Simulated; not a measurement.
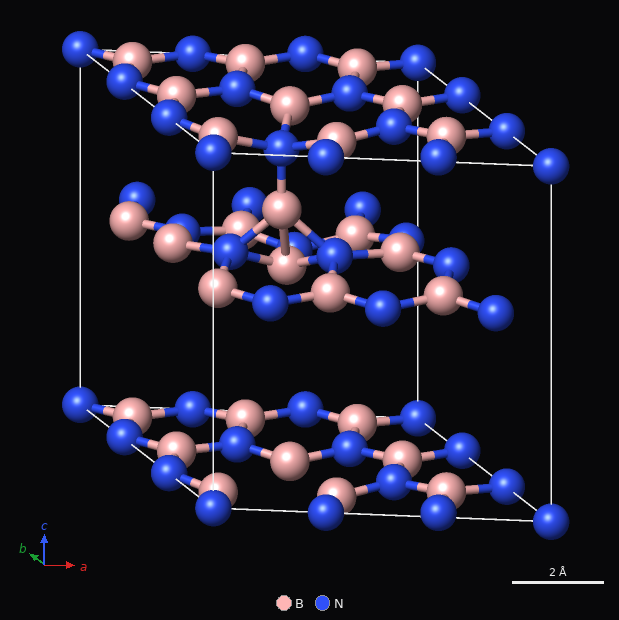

Ball-and-stick drawing of the structure, looking from a general direction. Lines trace the edges of the simulation cell. Cell: a = 7.537 Å, b = 7.537 Å, c = 8.343 Å, α = 90.00°, β = 90.00°, γ = 120.00°.

What structure is drawn here?

Chemical formula B19N18. One cell contains 19 B, 18 N, 37 atoms in all. The contacts within bonding distance build B19N18 layers parallel to (001).

The starting point was a structure listed in the Materials Project, repeated into a supercell with a point defect put in. The atoms were relaxed in a fixed cell with DFT PBE, scalar-relativistic, plane waves, PAW.

Timing: a run of the PBE relaxation behind this (37 atoms in its input) took 1.7 min on 4 threads of Intel Xeon 6975P-C (Granite Rapids), with a peak memory of 1.4 GiB. The host was shared with other jobs. The program was a development build.
